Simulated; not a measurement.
# Na (P6_3/mmc): convergence with wavefunction cutoff

Aim: find how far wavefunction cutoff must go before the results for Na settle, at PBE. This setting moves, with any that are tied to it; all else stays.

All numbers are computed with an electronic-structure code; they aren't measurements. Logs are shortened: lines on timing, memory, paths and dates and some standing lists are left out, and cuts for length are marked.

## Step 1: Starting point

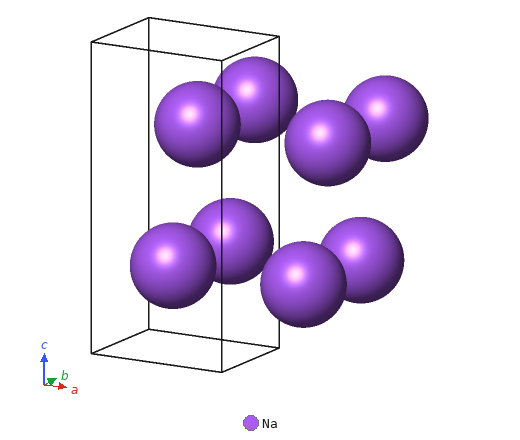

The structure, seen slightly off an axis (sodium purple).

This isn't the form of Na at room conditions, which is bcc.

## Step 2: With wavefunction cutoff 400 eV

Contents of input.yaml:

```yaml
crystal:
  lattice:
    - [3.767, 0.0, 0.0]
    - [-1.8835, 3.2623176961, 0.0]
    - [0.0, 0.0, 6.154]
  atoms:
    - { symbol: Na, position: [0.6666666667, 0.3333333333, 0.75] }
    - { symbol: Na, position: [0.3333333333, 0.6666666667, 0.25] }
hamiltonian:
  xc: pbe
  pseudopotentials: { kind: paw, level: accurate }
kpoints:
  mp_grid: { grid: [7, 7, 4] }
scf:
  occupations: { method: gaussian, width: 0.05 }
output:
  forces: true
  stress: true
  eigenvalues: true
basis:
  ecutwfc: "400 eV"
```

Potentials or basis: built-in PAW earlier set.

Launch:

```console
dft run input.yaml --threads 2 --pin off --max-ram 5632MiB --backend cpu --events-out ev --progress --plain --runs-dir out
```

Output:

```text
Warning: basis.ecutwfc = 400 eV is below the records' recommended 760 eV, and the density's cutoff is lower with it unless basis.ecutrho_ratio is high enough to keep the records' density cutoff: compare with a run at a higher cutoff
Warning: RAYON_NUM_THREADS=2 ignored (pool sized by the plan → 2); use --threads N
Engine: dft, x86_64-unknown-linux-gnu
Pseudopotentials: kind: paw, level: accurate
Pseudopotential: Na, paw, valence charge 9, recommended cutoff 760 eV (high), Na.paw
Functional definition: PBE
  parameter kappa = 0.804
  parameter beta = 0.06672455060314922
  exchange = pbe_x(kappa = kappa, mu = beta*pi^2/3)
  correlation = pbe_c(beta = beta)
Crystal: 2 atoms, lattice volume = 75.627 Å³
Basis set: ecut = 400 eV, 1389 PW (Γ), exchange–correlation on 60×60×90 points (8 copies of the dense FFT grid, shifted against one another)
Bands: 13, of which v1, the nominal top of the filled ones, is band 9 counted from 1 (8 counted from 0)
Symmetry: 24 space group operations
Space group: P63/mmc (ITA 194), of the structure as read, at distance tolerance 4.2e-5 Å
k-points: 24 of 196
Non-local potential: Na, projectors of the file, l = 0: 2, l = 1: 2, l = 2: 2, l = 3: 1
PAW form: soft (Blöchl's): semilocal exchange-correlation on the pseudo side does not see the compensation charge
PAW one-centre angular grid: Na, 194 points (default); XC on 64 Gauss nodes
Initial density: superposition of atomic densities (chi_scale 0.1, normalization cell)
Initial wavefunctions: pseudopotential atomic-orbital guess
Functional: x = pbe(κ = 0.804, μ = 0.2195149727645171), c = pbe(β = 0.06672455060314922)
SCF iter   1: F=—  HF=-2971.287628 eV  |F-HF|=—  |Δ(HF+E_count)|=         —  Δρ=2.31e-2  dr2=9.89e-2  ethr=3.10e-3  ⟨swp⟩=3.2  Hψ=1424  notcnv=0
preconditioner: auto → none  [insulator: Δε(μ)=0.280 eV  Ē_g=4.793 eV  σ=0.050 eV  W_gap=0.75  n_scr=10 (ndim 8)  ℏωp=6.0 eV  f_vac=0.000  D(μ)=1.12/eV (n_scr^D=2)  ε∞_Penn≈2.6]
SCF iter   2: F=—  HF=-2971.253452 eV  |F-HF|=—  |Δ(HF+E_count)|=   3.42e-2  Δρ=5.53e-3  dr2=5.67e-3  ethr=5.49e-4  ⟨swp⟩=2.0  Hψ=770  notcnv=0  defer=6
SCF iter   3: F=—  HF=-2971.256726 eV  |F-HF|=—  |Δ(HF+E_count)|=   3.27e-3  Δρ=2.33e-3  dr2=1.13e-3  ethr=3.15e-5  ⟨swp⟩=1.0  Hψ=305  notcnv=0  defer=7
SCF iter   4: F=—  HF=-2971.257468 eV  |F-HF|=—  |Δ(HF+E_count)|=   7.42e-4  Δρ=1.70e-5  dr2=1.01e-7  ethr=6.28e-6  ⟨swp⟩=1.0  Hψ=305  notcnv=0  defer=7
SCF iter   5: F=—  HF=-2971.257471 eV  |F-HF|=—  |Δ(HF+E_count)|=   2.90e-6  Δρ=3.57e-6  dr2=7.48e-9  ethr=5.56e-10  ⟨swp⟩=5.7  Hψ=1354  notcnv=0
SCF iter   6: F=-2971.257471 eV  HF=-2971.257471 eV  |F-HF|=1.96e-10  |Δ(HF+E_count)|=   5.95e-9  Δρ=1.11e-6  dr2=3.70e-10  ethr=4.16e-11  ⟨swp⟩=1.9  Hψ=931  notcnv=0
SCF 1 converged in 6 iterations: F = -2971.257471 eV  dr2 = 3.70e-10
SCF converged after 6 iterations
Free energy (F): -2971.257471 eV
Harris-Foulkes:  -2971.257471 eV  (|F-HF|=1.96e-10)
Internal energy: -2971.256072 eV  (E = F + TS)
E sigma→0 (E₀):  -2971.256772 eV
Entropy (-TS):   -0.001399 eV (-0.699 meV/atom)
Fermi energy:    1.390619 eV
--- Per-component energies (eV) ---
  E_band       = -490.147187
  E_kinetic    = 516.738594
  E_local      = -3266.280087  (includes V_loc(G=0)·N_el)
  E_nonlocal   = 331.454519
  E_hartree    = 1248.140107
  E_xc         = -150.969239
  E_vxc        = -194.903094  (∫ρ·V_xc dr)
  E_paw        = -646.704806  (= ΣΔE_a)
  E_vpaw       = -373.438913  (= ΣTr[D̂ρ^β])
  E_aug_tail   = 0.000701  (compensation charges beyond the density's cutoff)
  E_ewald      = -1003.635862
  E_smearing   = -0.001399  (= −TS)
  E_closure    = 0.000000  (closes the sum)
  Σ components = -2971.257471   (vs F -2971.257471, Δ=0.00e0)
--- Forces (eV/Å), atoms counted from 1 ---
  atom   1  Na     0.00000000    -0.00000000    -0.00000000
  atom   2  Na     0.00000000     0.00000000     0.00000000
  max |Σ_I F_I| component: 2.89e-19 eV/Å
--- Stress (GPa, compression-positive) ---
       -0.217281       0.000000       0.000000
        0.000000      -0.217281       0.000000
        0.000000       0.000000       0.058806
  P = ⅓ Tr σ = -0.1253 GPa (-1.253 kbar)
--- Band table (eV; the first three rows and the last of 24) ---
  k-point 0: bands = ["-51.7920", "-51.7903", "-23.6398", "-23.6237", "-23.6237", "-23.6128", "-23.6128", "-23.6002", "-1.7421", "2.0434", "2.4316", "11.3745", "11.3745"]
  k-point 1: bands = ["-51.7916", "-51.7905", "-23.6460", "-23.6035", "-23.6027", "-23.6027", "-23.6019", "-23.6019", "-1.4865", "0.5166", "4.3955", "9.8620", "11.5644"]
  k-point 2: bands = ["-51.7910", "-51.7910", "-23.6120", "-23.6120", "-23.5978", "-23.5978", "-23.5978", "-23.5978", "-0.7264", "-0.7264", "6.9522", "6.9522", "11.9598"]
  k-point 23: bands = ["-51.7900", "-51.7900", "-23.6485", "-23.6485", "-23.6329", "-23.6329", "-23.6079", "-23.6079", "2.6527", "2.6527", "4.3446", "4.3446", "5.0749"]
```

Wall time 1.5 s (2 threads of Intel Xeon at 2.50GHz (Skylake/Cascade Lake), shared host); peak memory 0.33 GiB.

Results:

| Quantity | Value |
| --- | --- |
| Free energy | -2971.2575 eV |
| Pressure | -0.1 GPa |
| Band gap on the k mesh | none (metal or under the smearing width) |

## Step 3: With wavefunction cutoff 500 eV

input.yaml, as its differences from that of step 2:

```diff
@@ -20,2 +20,2 @@
 basis:
-  ecutwfc: "400 eV"
+  ecutwfc: "500 eV"
```

Potentials or basis: built-in PAW earlier set.

Launch:

```console
dft run input.yaml --threads 2 --pin off --max-ram 5632MiB --backend cpu --events-out ev --progress --plain --runs-dir out
```

Run time: 1.7 s. Hardware: 2 threads of Intel Xeon at 2.50GHz (Skylake/Cascade Lake), shared host; peak memory 0.36 GiB.

What came out:

```yaml
Free_energy: -2972.7192 eV
Pressure: -0.1 GPa
Band_gap_on_the_k_mesh: none (metal or under the smearing width)
```

## Step 4: With wavefunction cutoff 600 eV

input.yaml, as its differences from that of step 3:

```diff
@@ -20,2 +20,2 @@
 basis:
-  ecutwfc: "500 eV"
+  ecutwfc: "600 eV"
```

Launch:

```console
dft run input.yaml --threads 2 --pin off --max-ram 5632MiB --backend cpu --events-out ev --progress --plain --runs-dir out
```

It took 2.3 s on 2 threads of Intel Xeon at 2.50GHz (Skylake/Cascade Lake), shared host; peak memory 0.39 GiB.

Results:

```
Free energy            : -2972.8718 eV
Pressure               : -0.2 GPa
Band gap on the k mesh : none (metal or under the smearing width)
```

## Step 5: With wavefunction cutoff 700 eV

input.yaml, as its differences from that of step 4:

```diff
@@ -20,2 +20,2 @@
 basis:
-  ecutwfc: "600 eV"
+  ecutwfc: "700 eV"
```

Launch:

```console
dft run input.yaml --threads 2 --pin off --max-ram 5632MiB --backend cpu --events-out ev --progress --plain --runs-dir out
```

It took 2.7 s on 2 threads of Intel Xeon at 2.50GHz (Skylake/Cascade Lake), shared host; peak memory 0.41 GiB.

Results:

| Property | Result |
| --- | --- |
| Free energy | -2972.8793 eV |
| Pressure | -0.2 GPa |
| Band gap on the k mesh | none (metal or under the smearing width) |

## Step 6: With wavefunction cutoff 850 eV

input.yaml, as its differences from that of step 5:

```diff
@@ -20,2 +20,2 @@
 basis:
-  ecutwfc: "700 eV"
+  ecutwfc: "850 eV"
```

Potentials or basis: built-in PAW earlier set.

Launch:

```console
dft run input.yaml --threads 2 --pin off --max-ram 5632MiB --backend cpu --events-out ev --progress --plain --runs-dir out
```

It took 3.5 s on 2 threads of Intel Xeon at 2.50GHz (Skylake/Cascade Lake), shared host; peak memory 0.48 GiB.

The run converged. Its results:

- Free energy: -2972.8796 eV
- Pressure: -0.2 GPa
- Band gap on the k mesh: none (metal or under the smearing width)

## Step 7: With wavefunction cutoff 1000 eV

input.yaml, as its differences from that of step 6:

```diff
@@ -20,2 +20,2 @@
 basis:
-  ecutwfc: "850 eV"
+  ecutwfc: "1000 eV"
```

Launch:

```console
dft run input.yaml --threads 2 --pin off --max-ram 5632MiB --backend cpu --events-out ev --progress --plain --runs-dir out
```

Wall time 4.6 s (2 threads of Intel Xeon at 2.50GHz (Skylake/Cascade Lake), shared host); peak memory 0.51 GiB.

Results (log left out):

| Quantity | Value |
| --- | --- |
| Free energy | -2972.8796 eV |
| Pressure | -0.2 GPa |
| Band gap on the k mesh | none (metal or under the smearing width) |

## Step 8: With wavefunction cutoff 1200 eV

input.yaml, as its differences from that of step 7:

```diff
@@ -20,2 +20,2 @@
 basis:
-  ecutwfc: "1000 eV"
+  ecutwfc: "1200 eV"
```

Launch:

```console
dft run input.yaml --threads 2 --pin off --max-ram 5632MiB --backend cpu --events-out ev --progress --plain --runs-dir out
```

Run time: 6 s. Hardware: 2 threads of Intel Xeon at 2.50GHz (Skylake/Cascade Lake), shared host; peak memory 0.57 GiB.

The run converged. Its results:

```yaml
Free_energy: -2972.8798 eV
Pressure: -0.2 GPa
Band_gap_on_the_k_mesh: none (metal or under the smearing width)
```

## Step 9: With wavefunction cutoff 1400 eV

input.yaml, as its differences from that of step 8:

```diff
@@ -20,2 +20,2 @@
 basis:
-  ecutwfc: "1200 eV"
+  ecutwfc: "1400 eV"
```

Potentials or basis: built-in PAW earlier set.

Launch:

```console
dft run input.yaml --threads 2 --pin off --max-ram 5632MiB --backend cpu --events-out ev --progress --plain --runs-dir out
```

Run time: 7.7 s. Hardware: 2 threads of Intel Xeon at 2.50GHz (Skylake/Cascade Lake), shared host; peak memory 0.66 GiB.

It converged, with:

- Free energy: -2972.8799 eV
- Pressure: -0.2 GPa
- Band gap on the k mesh: none (metal or under the smearing width)

## Step 10: With wavefunction cutoff 1700 eV

input.yaml, as its differences from that of step 9:

```diff
@@ -20,2 +20,2 @@
 basis:
-  ecutwfc: "1400 eV"
+  ecutwfc: "1700 eV"
```

Launch:

```console
dft run input.yaml --threads 2 --pin off --max-ram 5632MiB --backend cpu --events-out ev --progress --plain --runs-dir out
```

Wall time 11 s (2 threads of Intel Xeon at 2.50GHz (Skylake/Cascade Lake), shared host); peak memory 0.79 GiB.

It converged, with:

```
Free energy            : -2972.8800 eV
Pressure               : -0.2 GPa
Band gap on the k mesh : none (metal or under the smearing width)
```

## Step 11: Result

```csv
wavefunction cutoff,"energy less the tightest run, at zero smearing (meV/atom)",SCF cycles,CPU time (s),peak memory (GiB)
400 eV,811.25,6,2.4,0.33
500 eV,80.38,6,2.9,0.36
600 eV,4.07,6,4,0.39
700 eV,0.35,6,4.8,0.41
850 eV,0.20,6,6.3,0.48
1000 eV,0.16,6,8.3,0.51
1200 eV,0.08,6,11,0.57
1400 eV,0.05,6,14,0.66
1700 eV,0.00,6,20,0.79
```

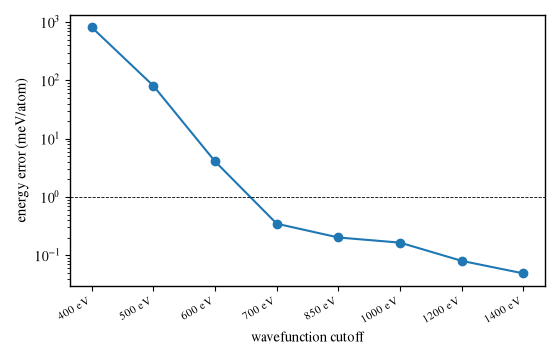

Size of the energy error against the tightest run, which is left out; errors under 0.01 meV/atom are drawn at 0.01, and the dashed line marks 1 meV/atom.

Against the tightest run, the energy stays within 1 meV/atom from 700 eV on. The tightest run that finished is the yardstick and may itself not be fully converged.
